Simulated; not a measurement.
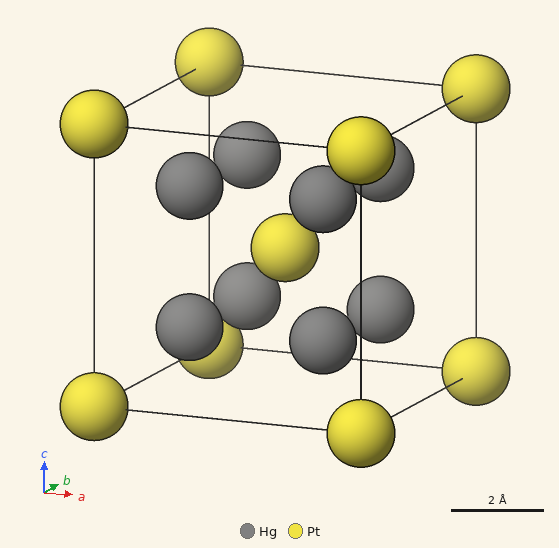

Spheres-only representation of a periodic structure, projected slightly off an axis. The parallelepiped is the conventional unit cell.

Hg4Pt, space group Im-3m (No. 229), a = 6.368 Å, b = 6.368 Å, c = 6.368 Å, α = 90.00°, β = 90.00°, γ = 90.00°. The initial geometry was a structure as deposited in the Crystallography Open Database. Earlier steps of the study may have refined or changed the cell and positions. The program was used for an electronic-structure calculation on it.

This one geometry was computed with an electronic-structure code (DFT, plane waves, PAW) at four levels of theory: PBE, LDA, r2SCAN and PBE with spin-orbit coupling.

> Which level gives the highest pressure at this volume, and what does that say about its equilibrium volume?

Highest: PBE (0.0 GPa), which points to the largest equilibrium volume. Lowest, with the smallest volume: LDA (-7.0 GPa). Levels within 0.5 GPa of each other can't be told apart.

> How does the band gap change with the level of theory?

All levels give a metal.

> Collect the results in a table.

| level | cutoff (eV) | k-mesh of the run's cell | gap (eV) | pressure (GPa) |
| --- | --- | --- | --- | --- |
| PBE | 420 | 8×8×8 | metal | 0.0 |
| LDA | 420 | 8×8×8 | metal | -7.0 |
| r2SCAN | 500 | 8×8×8 | metal | -2.7 |
| PBE with spin-orbit coupling | 420 | 8×8×8 | metal | -1.1 |

Gaps are taken on the k-mesh, the band path or extra points of each run.

Wall-clock times with 5 atoms in the input: LDA single point, 40 s; r2SCAN single point, 55 s; PBE single point, 60 s; PBE single point with spin-orbit coupling, 1.9 min. They ran on one thread of Arm Neoverse V2 (where recorded). Each time covers all that its run computed. Some hosts were shared with other jobs. The program was a development build.
